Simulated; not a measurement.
System: NaGa$_{8}$Sb$_{8}$ (cell with a defect).

Input

```
accuracy: low
crystal:
  lattice:
    - [-4.320519, -7.483358, 0.0]
    - [6.480779, -3.741679, 0.0]
    - [0.0, 0.0, 7.132965]
  atoms:
    - { symbol: Ga, position: [0.5, 0.6666667, 0.5006831] }
    - { symbol: Ga, position: [0.5, 0.3333333, 0.0006831] }
    - { symbol: Sb, position: [0.5, 0.6666667, 0.8742169] }
    - { symbol: Sb, position: [0.5, 0.3333333, 0.3742169] }
    - { symbol: Ga, position: [0.25, 0.1666667, 0.5006831] }
    - { symbol: Ga, position: [0.25, 0.8333333, 0.0006831] }
    - { symbol: Sb, position: [0.25, 0.1666667, 0.8742169] }
    - { symbol: Sb, position: [0.25, 0.8333333, 0.3742169] }
    - { symbol: Ga, position: [0.0, 0.6666667, 0.5006831] }
    - { symbol: Ga, position: [0.0, 0.3333333, 0.0006831] }
    - { symbol: Sb, position: [0.0, 0.6666667, 0.8742169] }
    - { symbol: Sb, position: [0.0, 0.3333333, 0.3742169] }
    - { symbol: Ga, position: [0.75, 0.1666667, 0.5006831] }
    - { symbol: Ga, position: [0.75, 0.8333333, 0.0006831] }
    - { symbol: Sb, position: [0.75, 0.1666667, 0.8742169] }
    - { symbol: Sb, position: [0.75, 0.8333333, 0.3742169] }
    - { symbol: Na, position: [0.8818588, 0.5828879, 0.1942172] }
basis:
  ecutwfc: 420.0
kpoints:
  mp_grid: { grid: [2, 2, 3] }
hamiltonian:
  xc: pbesol
scf:
  occupations: { method: fermi_dirac, width: 0.1 }
  lower_state_search: "off"
relax:
  f_tol: 0.08
  max_steps: 25
  adjacent_minimum: "off"
output:
  write_density: true
  write_potential: true
  elf: true
  volumetric_format: npy
```

Launched as:

```sh
dft run input.yaml --threads 4 --pin off --max-ram 10240MiB --backend cpu --events-out ev --progress --plain --runs-dir out
```

The fields are those of the run's last geometry, not of the input's.

Computed without spin polarisation.

The calculation used DFT PBEsol, scalar-relativistic, plane waves, PAW.

> Predict the valence pseudo-density and electron localisation function between the atoms.

Ga–Sb (2.63 Å): ρ is about 0.42 e/Å³ halfway; the ELF peaks at about 0.70 between the atoms.
Na–Ga (2.88 Å): the density is about 0.11 e/Å³ at the midpoint; the ELF is about 0.25 at the midpoint: no localised pair shows between them.
Na–Sb (2.97 Å): ρ at the midpoint is about 0.16 e/Å³; the ELF peaks at about 0.50 in the valence shell of Sb, 1.3 Å from its nucleus, and is about 0.45 at the midpoint.
Ga–Sb (2.66 Å): ρ at the midpoint is about 0.42 e/Å³, with its minimum of 0.37 e/Å³ about 1.2 Å from Ga; the ELF peaks at about 0.70 between the atoms.

> Metal or insulator at this level of theory?

It has no gap at the Fermi level in this calculation.

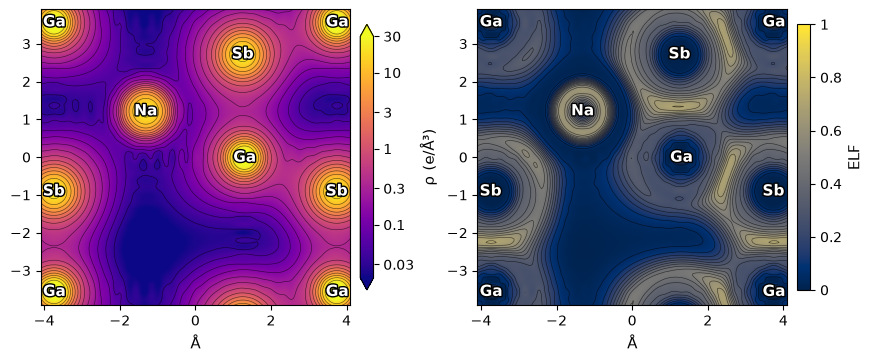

Computed valence pseudo-density and electron localisation function on the (100) plane of the calculation cell, in this order. 

The PBEsol relaxation behind this (17 atoms in its input) needed 61 s (wall time) on 4 threads of Intel Xeon Platinum 8488C (Sapphire Rapids), with a peak memory of 1.9 GiB. The host was shared with other jobs. The program was a development build.
